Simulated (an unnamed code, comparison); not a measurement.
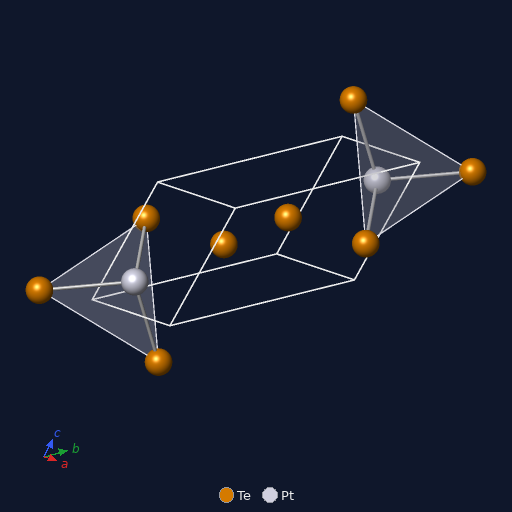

System: PtTe (ZrCl-type rhombohedral), space group R-3m (No. 166). The picture shows the cell.

Structure:
```xyz
4
Lattice="1.9816 1.1441 6.6610 -1.9816 1.1441 6.6610 0.0000 -2.2881 6.6610" Properties=species:S:1:pos:R:3 pbc="T T T"
Te    0.0000    0.0000   11.9499
Te    0.0000    0.0000    8.0332
Pt    0.0000    0.0000   17.3920
Pt    0.0000    0.0000    2.5911
```

Calculation (unnamed code): density functional and related methods for the ideal system with static nuclei, beside a published experiment.

The measurement: resistivity, magnetic susceptibility, heat capacity; flux-grown crystals.

Where a cell is printed it is the start; the values come from the cell relaxed at the level named.

Describe the result: the superconducting transition temperature by several levels of theory beside the measured value. The cases: PBE+D3(BJ), Allen-Dynes formula, μ* 0.1; PBE+D3(BJ), anisotropic Eliashberg equations, μ* 0.1; PBE+D3(BJ), Allen-Dynes formula, μ* 0.13; PBE+D3(BJ), anisotropic Eliashberg equations, μ* 0.13; PBE+D3(BJ), anisotropic Eliashberg equations, μ* 0.16.

The measured value is 0.57 K. Nearest: PBE+D3(BJ), Allen-Dynes formula, μ* 0.13. From nearest to farthest: PBE+D3(BJ), Allen-Dynes formula, μ* 0.13 0.5499 (−3.5 %); PBE+D3(BJ), anisotropic Eliashberg equations, μ* 0.13 0.4709 (−17 %); PBE+D3(BJ), anisotropic Eliashberg equations, μ* 0.1 0.8792 (+54 %); PBE+D3(BJ), anisotropic Eliashberg equations, μ* 0.16 0.2174 (−62 %); PBE+D3(BJ), Allen-Dynes formula, μ* 0.1 0.9996 (+75 %) (values in K). The measurement lies within the span of the levels.

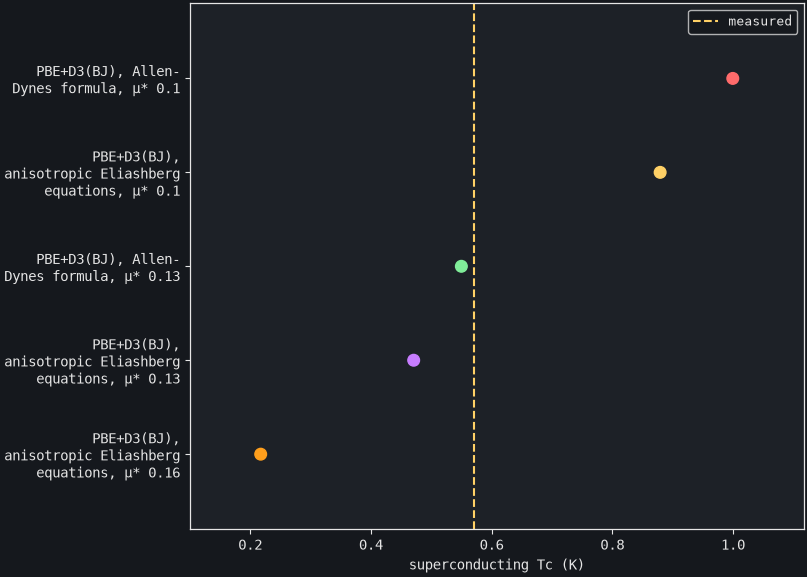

Keep in mind: about the measurement and the calculation: same quantity of the same phase, though the computed value depends on the chosen μ*; PBE+D3(BJ), Allen-Dynes formula, μ* = 0.13: the fine mesh is not converged; PBE+D3(BJ), Allen-Dynes formula, μ* = 0.1: the fine mesh is not converged; PBE+D3(BJ), anisotropic Eliashberg equations, μ* = 0.13: the fine mesh is not converged; PBE+D3(BJ), anisotropic Eliashberg equations, μ* = 0.16: the fine mesh is not converged; PBE+D3(BJ), anisotropic Eliashberg equations, μ* = 0.1: the fine mesh is not converged.

Notes kept with the whole set of runs made for this paper; some concern runs or levels that aren't shown here:
- The electron-phonon run uses a smearing of 0.15 eV (fermi_dirac) on its self-consistent mesh, wide against the energies of phonons and of a superconducting gap.

Cost: 6 of the runs behind this (unnamed code) needed 66 s to 41 min of wall time each (median 2 min), on 2 to 8 threads of various Arm Neoverse and Intel Xeon processors. For example: PBE+D3(BJ) single point (4 atoms), 66 s on 2 threads; PBE+D3(BJ) cell relaxation (4 atoms), 91 s on 2 threads; PBE+D3(BJ) single point with spin-orbit coupling (4 atoms), 1.8 min on 2 threads; PBE+D3(BJ) phonon run, 41 min on 8 threads. Launch command of the longest: `dft run input.yaml --threads 8 --pin off --max-ram 22528MiB --backend cpu --events-out ev --progress --plain --runs-dir out`. This isn't a like-for-like benchmark. The hosts were shared, so the times are rough. The unnamed code was a development build.
